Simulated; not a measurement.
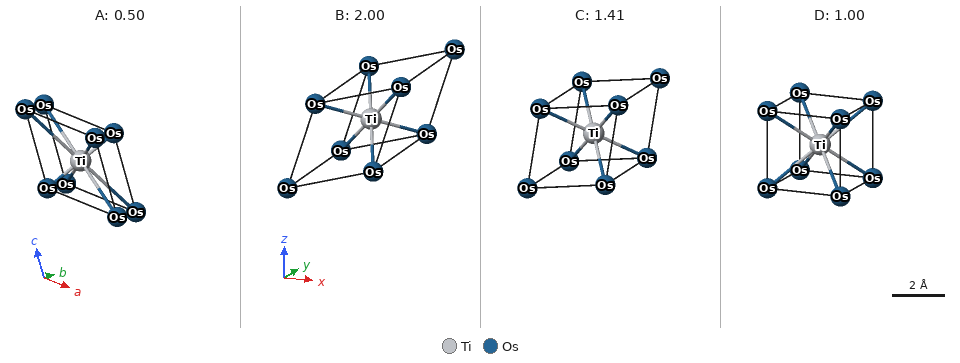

Solid TiOs (Pm-3m): the ratio of the cell's length along [111] to its lengths across, counted as 1 for the reference, is changed at fixed volume (a trigonal path), with the atoms kept at their fractional coordinates. x, y and z are the Cartesian axes of the input. The picture is a ball-and-stick view of the cell of the calculation, seen slightly off an axis.

The calculation used DFT PBEsol, scalar-relativistic, plane waves, PAW. (plane-wave cutoff 420 eV; k-point mesh 18 × 18 × 18; occupations gaussian; smearing width 0.15 eV; no spin polarisation). Energies (free energies at the smearing named) are counted from the cell as listed in its source, which wasn't relaxed.

> Rank the frames from lowest to highest energy.

Lowest first: D (the relative ratio 1.00, 0 meV/atom), C (the relative ratio 1.41, 634 meV/atom), B (the relative ratio 2.00, 1300 meV/atom), A (the relative ratio 0.50, 7989 meV/atom). Over the whole scan: of the computed points the lowest is at the relative ratio 1.00, 0 meV/atom. At the ends of the scan the energy is 7989 meV/atom (0.50) and 1300 meV/atom (2.00). The unrelaxed reference is under a pressure of −4.6 GPa. The distortion takes the space group from Pm-3m to R-3m, except for Fm-3m at 2.00. At the relative ratio 2.00 the cell of the drawing goes a 3.080 → 3.457 Å, b 3.080 → 3.457 Å, c 3.080 → 3.457 Å, α 90.0° → 60.0°, β 90.0° → 60.0°, γ 90.0° → 60.0°.

Time and hardware: 11 of the runs behind this (PBEsol single point; inputs of 2 atoms) took 5 to 22 s of wall time each (median 16 s), on one thread of Arm Neoverse V1. Launch command: `dft run input.yaml --threads 1 --pin off --max-ram 2560MiB --backend cpu --events-out ev --progress --plain --runs-dir out`. The hosts were shared, and the program was a development build.
